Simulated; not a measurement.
System: C (slab).

```cif
data_structure
_symmetry_space_group_name_H-M 'P 1'
_symmetry_Int_Tables_number 1
_cell_length_a 7.3951
_cell_length_b 7.3951
_cell_length_c 20.7777
_cell_angle_alpha 90.000
_cell_angle_beta 90.000
_cell_angle_gamma 120.000
_cell_volume 984.06
loop_
_atom_site_label
_atom_site_type_symbol
_atom_site_fract_x
_atom_site_fract_y
_atom_site_fract_z
_atom_site_occupancy
C1 C 0.55556 0.44444 0.38503 1
C2 C 0.55546 0.77705 0.38551 1
C3 C 0.55485 0.11051 0.38516 1
C4 C 0.88890 0.44384 0.38525 1
C5 C 0.88834 0.77712 0.38523 1
C6 C 0.88900 0.11118 0.38536 1
C7 C 0.22157 0.44379 0.38547 1
C8 C 0.22219 0.77781 0.38545 1
C9 C 0.22220 0.11043 0.38523 1
C10 C 0.44402 0.22138 0.38512 1
C11 C 0.44471 0.55538 0.38534 1
C12 C 0.44401 0.88873 0.38540 1
C13 C 0.77807 0.22211 0.38520 1
C14 C 0.77745 0.55540 0.38502 1
C15 C 0.77750 0.88809 0.38551 1
C16 C 0.11074 0.22199 0.38531 1
C17 C 0.11074 0.55478 0.38552 1
C18 C 0.11145 0.88878 0.38526 1
```

Computed with an electronic-structure code, DFT PBE+D3(BJ), scalar-relativistic, plane waves, PAW.

> Predict the valence pseudo-density between the atoms.

C–C (1.42 Å): the density is about 2 e/Å³ at the midpoint.

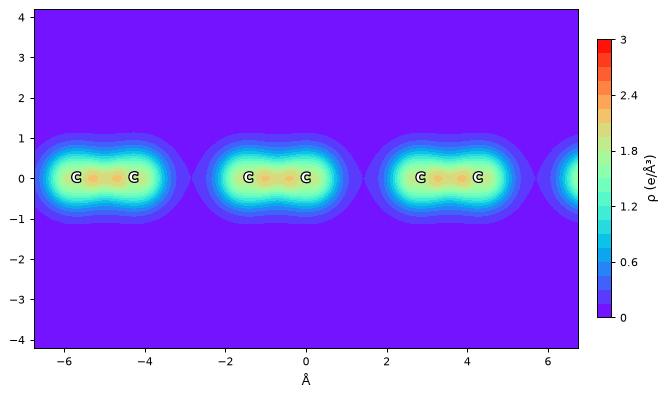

Computed valence pseudo-density on the (110) plane of the calculation cell, a cut from vacuum to vacuum. 

Cost: the PBE+D3(BJ) single point behind this (18 atoms in its input) took 13 s of wall time on 2 threads of Arm Neoverse V2, with a peak memory of 0.95 GiB. The command was `dft run input.yaml --threads 2 --pin off --max-ram 5120MiB --backend cpu --events-out ev --progress --plain --runs-dir out`. The host was shared, so the time is rough. The program was a development build.
